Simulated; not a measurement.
**Geometry relaxation of Ir₄O (part 1 of 3)**

System: Ir₄O (slab, 5 atoms in the cell).
Method: DFT r2SCAN, scalar-relativistic, plane waves, PAW, no spin polarisation.

The structure derives from an entry of the Crystallography Open Database. The input holds or restrains some coordinates. It belongs to a series of runs on one base structure; here: O put over an Ir atom of a lower plane.

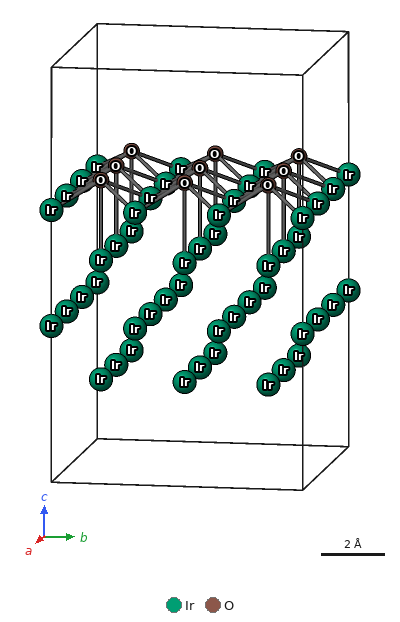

*The structure as given in the input (ball-and-stick view of the 3 × 3 repeat of the cell, with the vacuum cut short, seen slightly off an axis). An atom can appear more than once, as a periodic image.*

Results in brief

| quantity | value |
| --- | --- |
| outcome | converged under the restraints of the input |
| electrons treated | 74 |
| free energy | −48358.4990 eV |
| work function, top face | 6.98 eV |
| work function, bottom face | 5.68 eV |
| Fermi energy | 4.081 eV |
| gap on the k-point mesh | none (metallic) |
| final volume | 183.00 Å³ |
| work function (upper face) | 6.98 eV |
| largest force (length of the vector) at the end, held atoms and coordinates included | 1.346 eV/Å |
| hardware | 2 threads of Intel Xeon @ 2.50GHz (Skylake/Cascade Lake), 32 GiB of memory available, shared host |
| wall time | 2.4 min (CPU time 4.6 min) |
| peak memory | 0.87 GiB |

Remarks

The program warns: the exchange-correlation potential is rough where the density is thin. Spin–orbit coupling is left out, which matters for Ir.

Input
```yaml
crystal:
  lattice:
    - [2.7182807111, 0.0, 0.0]
    - [0.0, 2.7182807111, 0.0]
    - [0.0, 0.0, 24.766344172]
  atoms:
    - { symbol: Ir, position: [0.5, 0.5, 0.3432076991] }
    - { symbol: Ir, position: [0.0, 0.0, 0.4208176488] }
    - { symbol: Ir, position: [0.5, 0.5, 0.4989389495] }
    - { symbol: Ir, position: [0.0, 0.0, 0.5725799416] }
    - { symbol: O, position: [0.5, 0.5, 0.6040742952] }
basis:
  ecutwfc: 500
kpoints:
  mp_grid: { grid: [11, 11, 1] }
hamiltonian:
  xc: r2scan
scf:
  occupations: { method: gaussian, width: 0.1 }
output:
  forces: true
  eigenvalues: true
  write_density: true
  write_potential: true
  elf: true
  volumetric_format: npy
relax:
  adjacent_minimum: "off"
  f_tol: 0.03
  max_steps: 70
  constraints: [{ sites: [0, 1] }]
efield:
  axis: 3
  dipole_correction: true
  ramp_width: 0.04
```

Launch command:
```bash
dft run input.yaml --threads 2 --pin off --max-ram 5120MiB --backend cpu --events-out ev --progress --plain --runs-dir out
```

Log
```
Engine: dft, x86_64-unknown-linux-gnu
Pseudopotentials: kind: paw
Pseudopotential: Ir, paw, valence charge 17, recommended cutoff 500 eV (meta_gga), Ir.paw
Pseudopotential: O, paw, valence charge 6, recommended cutoff 500 eV (meta_gga), O.paw
Functional definition: r2SCAN
  parameter k0 = 0.174
  parameter k1 = 0.065
  parameter a1 = 4.9479
  exchange = r2scan_x(k0 = k0, k1 = k1, a1 = a1)
  correlation = r2scan_c
Crystal: 5 atoms, lattice volume = 183.000 Å³
Basis set: ecut = 500 eV, 4519 PW (Γ), exchange–correlation on 80×80×768 points (64 copies of the dense FFT grid, shifted against one another)
Bands: 45, of which v1, the nominal top of the filled ones, is band 37 counted from 1 (36 counted from 0)
Symmetry: 8 space group operations
Space group: P4mm (ITA 99), of the structure as read, at distance tolerance 5.7e-5 Å
k-points: 21 of 121
Non-local potential: Ir, projectors of the file, l = 0: 3, l = 1: 2, l = 2: 2, l = 3: 1
Non-local potential: O, projectors of the file, l = 0: 2, l = 1: 2, l = 2: 1
PAW form: soft (Blöchl's): semilocal exchange-correlation on the pseudo side does not see the compensation charge
PAW frozen core: Ir, regenerated for the run's functional (the file was generated under x = pbe(κ = 0.804, μ = 0.2195149727645171), c = pbe(β = 0.06672455060314922))
PAW frozen core: O, regenerated for the run's functional (the file was generated under x = pbe(κ = 0.804, μ = 0.2195149727645171), c = pbe(β = 0.06672455060314922))
PAW one-centre angular grid: Ir, 590 points (default); XC on 160 Gauss nodes
PAW one-centre angular grid: O, 302 points (default); XC on 160 Gauss nodes
Initial density: superposition of atomic densities (neutral atoms: chi_scale 0, normalization atom), corrected by the library's trained network
Initial wavefunctions: pseudopotential atomic-orbital guess
Functional: x = r2scan, c = r2scan; τ floored in thin density (d = 2e-4 eV/Å³)
SCF iter   1: F=—  HF=-48357.599526 eV  |F-HF|=—  |Δ(HF+E_count)|=         —  Δρ=2.45e-2  dr2=1.69e1  dr2_τ=3.15e-1  ethr=1.77e-3  p=-0.012 e·Å  D=-1.18e-2 V/Å  ΔV_dip=0.29 eV  dr2_dipole=5.82e0  V_vac-E_F(+/−)=5.61/5.31 eV  ⟨swp⟩=8.0  Hψ=4443  notcnv=0
efield: sawtooth ramp at fractional position 0.9536 (placed from the atoms, in the widest stretch of the axis that holds none; the zero of the levels goes with the place), width 0.0400; the density the first Hamiltonian is built on has a dipole p = -0.012 e·Å; the dipole correction subtracts the counter field D = -1.18e-2 V/Å, which shifts the + side's vacuum level by +0.29 eV against the − side's; the planar-averaged density in the ramp window peaks in size at 1.4e-5 e/Å³
preconditioner: auto → LDOS  [metal: Δε(μ)=0.027 eV  Ē_g=8.046 eV  σ=0.100 eV  W_gap=0.15  n_scr=30 (ndim 8)  ℏωp=17.8 eV  f_vac=0.615  D(μ)=6.47/eV (n_scr^D=54)  β→1.0]
SCF iter   2: F=—  HF=-48357.572722 eV  |F-HF|=—  |Δ(HF+E_count)|=   2.68e-2  Δρ=1.09e-2  dr2=3.52e-1  dr2_τ=2.06e-1  ethr=1.77e-3  p=0.000 e·Å  D=1.42e-4 V/Å  ΔV_dip=-0.00 eV  dr2_dipole=4.79e-2  V_vac-E_F(+/−)=5.64/5.65 eV  ⟨swp⟩=2.1  Hψ=1216  notcnv=0  defer=43
SCF iter   3: F=—  HF=-48357.571511 eV  |F-HF|=—  |Δ(HF+E_count)|=   1.21e-3  Δρ=3.01e-3  dr2=3.69e-2  dr2_τ=4.19e-3  ethr=4.76e-4  p=0.007 e·Å  D=7.21e-3 V/Å  ΔV_dip=-0.18 eV  dr2_dipole=7.42e-3  V_vac-E_F(+/−)=5.44/5.62 eV  ⟨swp⟩=2.0  Hψ=1437  notcnv=0  defer=43
SCF iter   4: F=—  HF=-48357.571405 eV  |F-HF|=—  |Δ(HF+E_count)|=   1.06e-4  Δρ=1.17e-3  dr2=3.92e-3  dr2_τ=2.49e-4  ethr=4.99e-5  p=0.007 e·Å  D=7.06e-3 V/Å  ΔV_dip=-0.17 eV  dr2_dipole=6.17e-5  V_vac-E_F(+/−)=5.46/5.64 eV  ⟨swp⟩=2.1  Hψ=1327  notcnv=0  defer=42
SCF iter   5: F=—  HF=-48357.571778 eV  |F-HF|=—  |Δ(HF+E_count)|=   3.73e-4  Δρ=6.88e-4  dr2=1.80e-3  dr2_τ=6.91e-5  ethr=5.30e-6  p=0.009 e·Å  D=8.43e-3 V/Å  ΔV_dip=-0.21 eV  dr2_dipole=1.89e-4  V_vac-E_F(+/−)=5.43/5.64 eV  ⟨swp⟩=2.7  Hψ=1608  notcnv=0  defer=42
SCF iter   6: F=—  HF=-48357.571694 eV  |F-HF|=—  |Δ(HF+E_count)|=   8.41e-5  Δρ=2.07e-4  dr2=1.34e-4  dr2_τ=6.44e-6  ethr=2.43e-6  p=0.009 e·Å  D=8.86e-3 V/Å  ΔV_dip=-0.22 eV  dr2_dipole=8.38e-6  V_vac-E_F(+/−)=5.43/5.65 eV  ⟨swp⟩=2.2  Hψ=1404  notcnv=0  defer=42
SCF iter   7: F=-48357.571689 eV  HF=-48357.571703 eV  |F-HF|=1.37e-5  |Δ(HF+E_count)|=   8.43e-6  Δρ=6.94e-5  dr2=1.55e-5  dr2_τ=1.13e-6  ethr=3.04e-8  p=0.009 e·Å  D=8.97e-3 V/Å  ΔV_dip=-0.22 eV  dr2_dipole=3.52e-6  V_vac-E_F(+/−)=5.42/5.65 eV  ⟨swp⟩=22.5  Hψ=10847  notcnv=0
SCF 1 converged in 7 iterations: F = -48357.571689 eV  dr2 = 1.55e-5
  greatest PAW one-centre occupation: 1.002 electrons in one spin orbital (limit 2), on the Ir atom at site 3 (counted from 0), in its partial waves of l = 1
relax step   1: F+E_penalty+E_count = -48357.57168897 eV  Δ(F+E_penalty+E_count) = +0.000e0 eV  max|allowed force component| = 4.118e0 eV/Å  Δτ_max = 0.0000 Å  (7 SCF iters, dr2 threshold 2.25e-5 eV, accepted)
Initial density: handed on by an earlier stage of this run
Initial wavefunctions: those handed on with the density
iter 1 solved again at ethr=1.11e-3 eV; its pass at ethr=3.10e-3 eV (dr2=8.20e-1 eV) is discarded
SCF iter   1: F=—  HF=-48357.651589 eV  |F-HF|=—  |Δ(HF+E_count)|=         —  Δρ=1.78e-2  dr2=8.05e-1  dr2_τ=4.46e0  ethr=1.11e-3  p=0.009 e·Å  D=8.96e-3 V/Å  ΔV_dip=-0.22 eV  dr2_dipole=3.17e-2  V_vac-E_F(+/−)=5.39/5.61 eV  ⟨swp⟩=1.0  Hψ=3910  notcnv=0  defer=26
efield: sawtooth ramp at fractional position 0.9536 (handed on by an earlier solve), width 0.0400; the density the first Hamiltonian is built on has a dipole p = 0.009 e·Å; the dipole correction subtracts the counter field D = 8.96e-3 V/Å, which shifts the + side's vacuum level by -0.22 eV against the − side's; the planar-averaged density in the ramp window peaks in size at 7.1e-6 e/Å³
preconditioner: auto → LDOS  [metal: Δε(μ)=0.060 eV  Ē_g=7.823 eV  σ=0.100 eV  W_gap=0.32  n_scr=30 (ndim 8)  ℏωp=17.8 eV  f_vac=0.610  D(μ)=4.41/eV (n_scr^D=16)  β→1.0]
SCF iter   2: F=—  HF=-48358.283463 eV  |F-HF|=—  |Δ(HF+E_count)|=   6.32e-1  Δρ=8.62e-3  dr2=4.50e-1  dr2_τ=4.03e-2  ethr=1.09e-3  p=-0.029 e·Å  D=-2.89e-2 V/Å  ΔV_dip=0.71 eV  dr2_dipole=2.44e-3  V_vac-E_F(+/−)=6.31/5.60 eV  ⟨swp⟩=3.3  Hψ=1710  notcnv=0  defer=26
SCF iter   3: F=—  HF=-48358.239614 eV  |F-HF|=—  |Δ(HF+E_count)|=   4.38e-2  Δρ=2.39e-3  dr2=1.51e-2  dr2_τ=3.08e-3  ethr=6.08e-4  p=-0.025 e·Å  D=-2.45e-2 V/Å  ΔV_dip=0.61 eV  dr2_dipole=8.06e-5  V_vac-E_F(+/−)=6.20/5.59 eV  ⟨swp⟩=2.0  Hψ=1618  notcnv=0  defer=42
SCF iter   4: F=—  HF=-48358.236942 eV  |F-HF|=—  |Δ(HF+E_count)|=   2.67e-3  Δρ=1.12e-3  dr2=4.48e-3  dr2_τ=5.65e-4  ethr=2.04e-5  p=-0.025 e·Å  D=-2.51e-2 V/Å  ΔV_dip=0.62 eV  dr2_dipole=1.81e-4  V_vac-E_F(+/−)=6.21/5.58 eV  ⟨swp⟩=3.0  Hψ=1881  notcnv=0  defer=42
SCF iter   5: F=—  HF=-48358.236374 eV  |F-HF|=—  |Δ(HF+E_count)|=   5.68e-4  Δρ=3.34e-4  dr2=2.07e-4  dr2_τ=2.74e-5  ethr=6.05e-6  p=-0.025 e·Å  D=-2.50e-2 V/Å  ΔV_dip=0.62 eV  dr2_dipole=5.26e-6  V_vac-E_F(+/−)=6.20/5.58 eV  ⟨swp⟩=2.0  Hψ=1332  notcnv=0  defer=42
SCF iter   6: F=—  HF=-48358.236399 eV  |F-HF|=—  |Δ(HF+E_count)|=   2.55e-5  Δρ=1.02e-4  dr2=3.68e-5  dr2_τ=3.00e-6  ethr=1.35e-7  p=-0.025 e·Å  D=-2.47e-2 V/Å  ΔV_dip=0.61 eV  dr2_dipole=7.57e-7  V_vac-E_F(+/−)=6.19/5.58 eV  ⟨swp⟩=22.7  Hψ=11396  notcnv=0
SCF iter   7: F=-48358.236398 eV  HF=-48358.236402 eV  |F-HF|=4.01e-6  |Δ(HF+E_count)|=   2.79e-6  Δρ=3.70e-5  dr2=5.87e-6  dr2_τ=4.66e-7  ethr=4.98e-8  p=-0.025 e·Å  D=-2.48e-2 V/Å  ΔV_dip=0.61 eV  dr2_dipole=4.57e-7  V_vac-E_F(+/−)=6.19/5.57 eV  ⟨swp⟩=18.0  Hψ=9799  notcnv=0
SCF 2 converged in 7 iterations: F = -48358.236398 eV  dr2 = 5.87e-6
  Residual-converged pass: ⟨swp⟩=1.0  Hψ=1030  notcnv=0  max |occ|·‖R‖ = 7.0e-9 eV (tolerance 1.0e-8 eV)  dr2=5.87e-6  dr2_τ=4.66e-7  dr2_onsite=6.86e-8  max |Δocc| = 1.5e-10
  greatest PAW one-centre occupation: 1.001 electrons in one spin orbital (limit 2), on the Ir atom at site 3 (counted from 0), in its partial waves of l = 1
relax step   2: F+E_penalty+E_count = -48358.23639806 eV  Δ(F+E_penalty+E_count) = -6.647e-1 eV  max|allowed force component| = 1.989e0 eV/Å  Δτ_max = 0.1944 Å  (7 SCF iters, dr2 threshold 1.00e-4 eV, accepted)
iter 1 solved again at ethr=8.52e-4 eV; its pass at ethr=3.10e-3 eV (dr2=6.31e-1 eV) is discarded
SCF iter   1: F=—  HF=-48358.303828 eV  |F-HF|=—  |Δ(HF+E_count)|=         —  Δρ=1.44e-2  dr2=7.06e-1  dr2_τ=2.29e0  ethr=8.52e-4  p=-0.025 e·Å  D=-2.48e-2 V/Å  ΔV_dip=0.61 eV  dr2_dipole=2.15e-1  V_vac-E_F(+/−)=6.22/5.61 eV  ⟨swp⟩=1.6  Hψ=3777  notcnv=0  defer=34
efield: sawtooth ramp at fractional position 0.9536 (handed on by an earlier solve), width 0.0400; the density the first Hamiltonian is built on has a dipole p = -0.025 e·Å; the dipole correction subtracts the counter field D = -2.48e-2 V/Å, which shifts the + side's vacuum level by +0.61 eV against the − side's; the planar-averaged density in the ramp window peaks in size at 1.4e-5 e/Å³
eigensolver tolerance schedule calibrated: the retry pair's looser diagonalisation under-reported the residual by θ = 0.11 (0.19/decade); ethr = c·dr2/N_el runs at the constant in force after the calibration composes with the one it found (an armed cap, an earlier calibration), c = 2.7e-2
preconditioner: auto → LDOS  [insulator: Δε(μ)=0.120 eV  Ē_g=7.599 eV  σ=0.100 eV  W_gap=0.57  n_scr=30 (ndim 8)  ℏωp=17.8 eV  f_vac=0.604  D(μ)=2.71/eV (n_scr^D=12)  ε∞_Penn≈6.5  β→1.0]
SCF iter   2: F=—  HF=-48358.497099 eV  |F-HF|=—  |Δ(HF+E_count)|=   1.93e-1  Δρ=6.94e-3  dr2=5.60e-1  dr2_τ=2.97e-2  ethr=2.60e-4  p=-0.068 e·Å  D=-6.69e-2 V/Å  ΔV_dip=1.66 eV  dr2_dipole=8.15e-2  V_vac-E_F(+/−)=7.27/5.61 eV  ⟨swp⟩=3.0  Hψ=2247  notcnv=0  defer=34
SCF iter   3: F=—  HF=-48358.466972 eV  |F-HF|=—  |Δ(HF+E_count)|=   3.01e-2  Δρ=2.44e-3  dr2=5.33e-2  dr2_τ=4.25e-3  ethr=2.06e-4  p=-0.054 e·Å  D=-5.35e-2 V/Å  ΔV_dip=1.33 eV  dr2_dipole=3.71e-3  V_vac-E_F(+/−)=6.96/5.63 eV  ⟨swp⟩=2.0  Hψ=1565  notcnv=0  defer=37
SCF iter   4: F=—  HF=-48358.464822 eV  |F-HF|=—  |Δ(HF+E_count)|=   2.15e-3  Δρ=6.32e-4  dr2=2.89e-3  dr2_τ=8.12e-5  ethr=1.96e-5  p=-0.052 e·Å  D=-5.14e-2 V/Å  ΔV_dip=1.27 eV  dr2_dipole=6.36e-4  V_vac-E_F(+/−)=6.90/5.63 eV  ⟨swp⟩=2.5  Hψ=1569  notcnv=0  defer=38
SCF iter   5: F=—  HF=-48358.464984 eV  |F-HF|=—  |Δ(HF+E_count)|=   1.62e-4  Δρ=2.40e-4  dr2=2.98e-4  dr2_τ=2.71e-5  ethr=1.07e-6  p=-0.052 e·Å  D=-5.10e-2 V/Å  ΔV_dip=1.26 eV  dr2_dipole=1.17e-5  V_vac-E_F(+/−)=6.90/5.64 eV  ⟨swp⟩=2.7  Hψ=1794  notcnv=0  defer=38
SCF iter   6: F=-48358.464902 eV  HF=-48358.464918 eV  |F-HF|=1.60e-5  |Δ(HF+E_count)|=   6.59e-5  Δρ=6.31e-5  dr2=1.44e-5  dr2_τ=2.42e-6  ethr=3.68e-8  p=-0.052 e·Å  D=-5.10e-2 V/Å  ΔV_dip=1.26 eV  dr2_dipole=4.33e-6  V_vac-E_F(+/−)=6.89/5.63 eV  ⟨swp⟩=22.9  Hψ=11503  notcnv=0
SCF 3 converged in 6 iterations: F = -48358.464902 eV  dr2 = 1.44e-5
  greatest PAW one-centre occupation: 1.001 electrons in one spin orbital (limit 2), on the Ir atom at site 0 (counted from 0), in its partial waves of l = 1
relax step   3: F+E_penalty+E_count = -48358.46490225 eV  Δ(F+E_penalty+E_count) = -2.285e-1 eV  max|allowed force component| = 1.027e0 eV/Å  Δτ_max = 0.2000 Å  (6 SCF iters, dr2 threshold 1.00e-4 eV, accepted)
```
